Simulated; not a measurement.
# GeSe2: tests of the settings, part 2 of 2

This session on GeSe2 sets out to test the SCF method.

DFT PBE, scalar-relativistic, plane waves, PAW.

## Step 6: SCF method: davidson

input.yaml reads:

```yaml
crystal:
  lattice:
    - [-2.9683150457, 2.9683150457, 4.7856540259]
    - [2.9683150457, -2.9683150457, 4.7856540259]
    - [2.9683150457, 2.9683150457, -4.7856540259]
  atoms:
    - { symbol: Ge, position: [0.75, 0.25, 0.5] }
    - { symbol: Ge, position: [0.0, 0.0, 0.0] }
    - { symbol: Se, position: [0.63704322, 0.625, 0.51204322] }
    - { symbol: Se, position: [0.375, 0.88704322, 0.01204322] }
    - { symbol: Se, position: [0.875, 0.36295678, 0.98795678] }
    - { symbol: Se, position: [0.11295678, 0.125, 0.48795678] }
basis:
  ecutwfc: 420
kpoints:
  mp_grid: { grid: [6, 6, 6] }
hamiltonian:
  xc: pbe
scf:
  occupations: { method: gaussian, width: 0.02 }
  eigensolver: { kind: davidson }
output:
  forces: true
  stress: true
  eigenvalues: true
```

On the command line:

```
> dft run input.yaml --threads 1 --pin off --max-ram 2560MiB --backend cpu --events-out ev --progress --plain --runs-dir out
```

Standard output:

```text
Warning: RAYON_NUM_THREADS=1 ignored (pool sized by the plan → 1); use --threads N
Engine: dft, aarch64-unknown-linux-gnu
Pseudopotentials: kind: paw
Pseudopotential: Ge, paw, valence charge 14, recommended cutoff 420 eV (normal), Ge.paw
Pseudopotential: Se, paw, valence charge 16, recommended cutoff 420 eV (normal), Se.paw
Functional definition: PBE
  parameter kappa = 0.804
  parameter beta = 0.06672455060314922
  exchange = pbe_x(kappa = kappa, mu = beta*pi^2/3)
  correlation = pbe_c(beta = beta)
Crystal: 6 atoms, lattice volume = 168.664 Å³
Basis set: ecut = 420 eV, 3283 PW (Γ), exchange–correlation on 90×90×90 points (8 copies of the dense FFT grid, shifted against one another)
Bands: 56, of which v1, the nominal top of the filled ones, is band 46 counted from 1 (45 counted from 0)
Symmetry: 8 space group operations
Space group: I-42d (ITA 122), of the structure as read, at distance tolerance 5.5e-5 Å
k-points: 30 of 216 (time reversal used)
Non-local potential: Ge, projectors of the file, l = 0: 2, l = 1: 2, l = 2: 3, l = 3: 1
Non-local potential: Se, projectors of the file, l = 0: 2, l = 1: 2, l = 2: 3, l = 3: 1
PAW form: soft (Blöchl's): semilocal exchange-correlation on the pseudo side does not see the compensation charge
PAW one-centre angular grid: Ge, 590 points (default); XC on 64 Gauss nodes
PAW one-centre angular grid: Se, 590 points (default); XC on 64 Gauss nodes
Initial density: superposition of atomic densities (neutral atoms: chi_scale 0, normalization atom), corrected by the library's trained network
Initial wavefunctions: pseudopotential atomic-orbital guess
Functional: x = pbe(κ = 0.804, μ = 0.2195149727645171), c = pbe(β = 0.06672455060314922)
SCF iter   1: F=—  HF=-30467.786238 eV  |F-HF|=—  |Δ(HF+E_count)|=         —  Δρ=1.11e-3  dr2=1.95e-3  ethr=1.77e-3  ⟨swp⟩=7.9  Hψ=6536  notcnv=0
preconditioner: auto → Resta (q_TF=auto, 2.466 Å⁻¹)  ε∞=3.5  [insulator: Δε(μ)=1.664 eV  Ē_g=10.268 eV  σ=0.020 eV  W_gap=1.00  n_scr=50 (ndim 8)  ℏωp=16.2 eV  f_vac=0.147  D(μ)=0.00/eV (n_scr^D=0)  ε∞_Penn≈3.5]
SCF iter   2: F=—  HF=-30467.787302 eV  |F-HF|=—  |Δ(HF+E_count)|=   1.06e-3  Δρ=5.92e-4  dr2=4.23e-4  ethr=2.12e-6  ⟨swp⟩=3.9  Hψ=5083  notcnv=0
iter 3 solved again at ethr=1.97e-8 eV; its pass at ethr=4.60e-7 eV (dr2=1.81e-5 eV) is discarded
SCF iter   3: F=—  HF=-30467.787754 eV  |F-HF|=—  |Δ(HF+E_count)|=   4.53e-4  Δρ=1.20e-4  dr2=1.92e-5  ethr=1.97e-8  ⟨swp⟩=4.0  Hψ=7575  notcnv=0
automatic band count: iteration 3 solves 53 bands in place of 56: the levels show a gap, and the empty bands left out lie too high to hold charge; the band table lists the bands solved (type scf.n_extra_bands for more)
SCF iter   4: F=—  HF=-30467.787776 eV  |F-HF|=—  |Δ(HF+E_count)|=   2.15e-5  Δρ=5.76e-5  dr2=5.52e-6  ethr=1.97e-8  ⟨swp⟩=3.0  Hψ=3750  notcnv=0
SCF iter   5: F=—  HF=-30467.787785 eV  |F-HF|=—  |Δ(HF+E_count)|=   9.48e-6  Δρ=1.92e-5  dr2=6.69e-7  ethr=6.00e-9  ⟨swp⟩=3.0  Hψ=3726  notcnv=0
SCF iter   6: F=-30467.787787 eV  HF=-30467.787787 eV  |F-HF|=1.20e-7  |Δ(HF+E_count)|=   1.57e-6  Δρ=6.18e-6  dr2=8.03e-8  ethr=7.27e-10  ⟨swp⟩=3.4  Hψ=3767  notcnv=0
SCF 1 converged in 6 iterations: F = -30467.787787 eV  dr2 = 8.03e-8
  Residual-converged pass: ⟨swp⟩=3.0  Hψ=4019  notcnv=0  max |occ|·‖R‖ = 5.8e-6 eV (tolerance 6.7e-6 eV)  dr2=8.24e-8  dr2_onsite=2.11e-8  max |Δocc| = 0.0e0
SCF converged after 6 iterations
Free energy (F): -30467.787787 eV
Harris-Foulkes:  -30467.787787 eV  (|F-HF|=1.20e-7)
Internal energy: -30467.787787 eV  (E = F + TS)
E sigma→0 (E₀):  -30467.787787 eV
Fermi energy:    6.363718 eV
--- Per-component energies (eV) ---
  E_band       = -2037.481703
  E_kinetic    = 694.125391
  E_local      = -16421.503887  (includes V_loc(G=0)·N_el)
  E_nonlocal   = -1542.817576
  E_hartree    = 7752.817810
  E_xc         = -566.186057
  E_vxc        = -519.383540  (∫ρ·V_xc dr)
  E_paw        = -11687.085598  (= ΣΔE_a)
  E_vpaw       = 246.450773  (= ΣTr[D̂ρ^β])
  E_aug_tail   = -0.001719  (compensation charges beyond the density's cutoff)
  E_ewald      = -8697.136150
  E_smearing   = -0.000000  (= −TS)
  E_closure    = 0.000000  (closes the sum)
  Σ components = -30467.787787   (vs F -30467.787787, Δ=0.00e0)
--- Forces (eV/Å), atoms counted from 1 ---
  atom   1  Ge     0.00000000     0.00000000    -0.00000000
  atom   2  Ge    -0.00000000     0.00000000    -0.00000000
  atom   3  Se     0.00000000    -0.29339075    -0.00000000
  atom   4  Se    -0.29339075     0.00000000     0.00000000
  atom   5  Se     0.29339075    -0.00000000    -0.00000000
  atom   6  Se    -0.00000000     0.29339075     0.00000000
  max |Σ_I F_I| component: 1.11e-16 eV/Å
--- Stress (GPa, compression-positive) ---
        2.240466       0.000000      -0.000000
        0.000000       2.240466       0.000000
       -0.000000       0.000000       1.714144
  P = ⅓ Tr σ = 2.0650 GPa (20.650 kbar)
--- Band table (eV; the first three rows and the last of 30) ---
  k-point 0: bands = ["-41.5510", "-41.5509", "-41.5509", "-41.5509", "-41.5506", "-41.5505", "-41.5504", "-41.5504", "-41.4032", "-41.4030", "-41.4030", "-41.4029", "-41.3467", "-41.3467", "-41.3466", "-41.3466", "-41.3170", "-41.3169", "-41.3169", "-41.3169", "-19.1770", "-19.1664", "-19.1664", "-19.1646", "-19.1529", "-19.1529", "-19.1328", "-19.1327", "-19.1287", "-19.1277", "-8.5846", "-6.6633", "-6.6633", "-6.2822", "-3.4821", "-0.3293", "1.0639", "1.0639", "1.8971", "2.2662", "3.7208", "3.7208", "3.7355", "5.1694", "5.1694", "5.5321", "7.3413", "8.0155", "8.1928", "10.0024", "10.0024", "10.5169", "12.2792"]
  k-point 1: bands = ["-41.5510", "-41.5509", "-41.5509", "-41.5508", "-41.5506", "-41.5506", "-41.5504", "-41.5504", "-41.4032", "-41.4030", "-41.4030", "-41.4029", "-41.3467", "-41.3467", "-41.3466", "-41.3466", "-41.3170", "-41.3170", "-41.3169", "-41.3169", "-19.1766", "-19.1682", "-19.1655", "-19.1630", "-19.1538", "-19.1537", "-19.1325", "-19.1322", "-19.1289", "-19.1279", "-8.4663", "-6.8347", "-6.6990", "-6.3445", "-3.2714", "-0.6637", "1.1599", "1.3838", "2.1025", "2.1774", "3.7445", "3.7762", "3.9568", "4.6439", "5.0851", "5.2365", "7.8082", "8.0925", "8.7109", "9.8176", "10.1014", "10.6065", "11.6777"]
  k-point 2: bands = ["-41.5510", "-41.5509", "-41.5509", "-41.5507", "-41.5507", "-41.5506", "-41.5504", "-41.5504", "-41.4031", "-41.4030", "-41.4030", "-41.4030", "-41.3467", "-41.3467", "-41.3466", "-41.3466", "-41.3170", "-41.3170", "-41.3168", "-41.3168", "-19.1753", "-19.1708", "-19.1630", "-19.1607", "-19.1561", "-19.1556", "-19.1317", "-19.1309", "-19.1297", "-19.1285", "-8.1391", "-7.2209", "-6.7444", "-6.5207", "-2.7530", "-1.3369", "1.5237", "1.8329", "1.9801", "2.5324", "3.3086", "3.8493", "4.4244", "4.6561", "4.9419", "5.0746", "7.7771", "7.8960", "9.1777", "9.8470", "10.0483", "10.4595", "10.8048"]
  k-point 29: bands = ["-41.5510", "-41.5510", "-41.5507", "-41.5507", "-41.5505", "-41.5505", "-41.5505", "-41.5505", "-41.4031", "-41.4031", "-41.4030", "-41.4030", "-41.3467", "-41.3467", "-41.3466", "-41.3466", "-41.3169", "-41.3169", "-41.3169", "-41.3169", "-19.1707", "-19.1707", "-19.1679", "-19.1679", "-19.1513", "-19.1513", "-19.1320", "-19.1320", "-19.1291", "-19.1291", "-7.6948", "-7.6948", "-6.7234", "-6.7234", "-1.9517", "-1.9517", "1.8244", "1.8244", "3.2780", "3.2780", "3.4258", "3.4258", "3.6261", "3.6261", "5.0866", "5.0866", "7.1955", "7.1955", "8.5190", "8.5190", "10.1677", "10.1677", "12.2322"]
```

Run time: 32 s. Hardware: 1 thread of Arm Neoverse V2, shared host; peak memory 0.48 GiB.

This run gives -5077.9646 eV/atom at zero smearing, pressure 2.07 GPa, largest force 0.293 eV/Å and a gap of 1.66 eV on the mesh.

## Step 7: What the SCF method changes

Broyden and MSR1 are mixers and start from plain atomic densities here; direct minimisation and the Davidson eigensolver start from the program's default start, so the two pairs are not like for like.

| SCF method | converged | SCF cycles | energy above the lowest (meV/atom) | CPU time |
| --- | --- | --- | --- | --- |
| broyden | yes | 9 | 0.00 | 20 s |
| msr1 | yes | 9 | 0.00 | 20 s |
| direct-min | yes | 5 | 0.00 | 62 s |
| davidson | yes | 6 | 0.00 | 32 s |

CPU times come from a shared host, so they are rough.

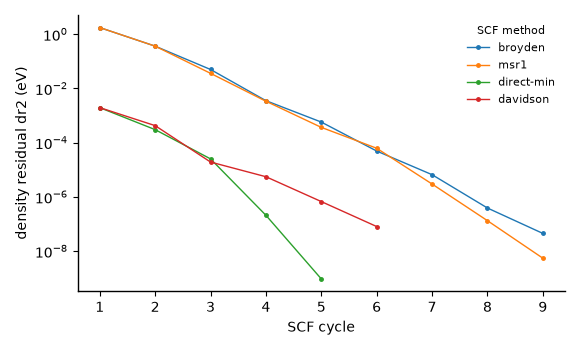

Density residual by cycle (the first 60 at most).

## Step 8: Summary of results

What follows sums up all 2 parts.

| quantity | value |
| --- | --- |
| fewest cycles, SCF method | 5 with direct-min |

What this shows: For the SCF method, the fewest cycles, 5, come with direct-min; the most, 9, with broyden and msr1. Cycles differ in cost: the least time, 20 s, goes to broyden, and the two pairs had different starts. All converged runs end on the same energy: here the setting changes the path, not the answer.
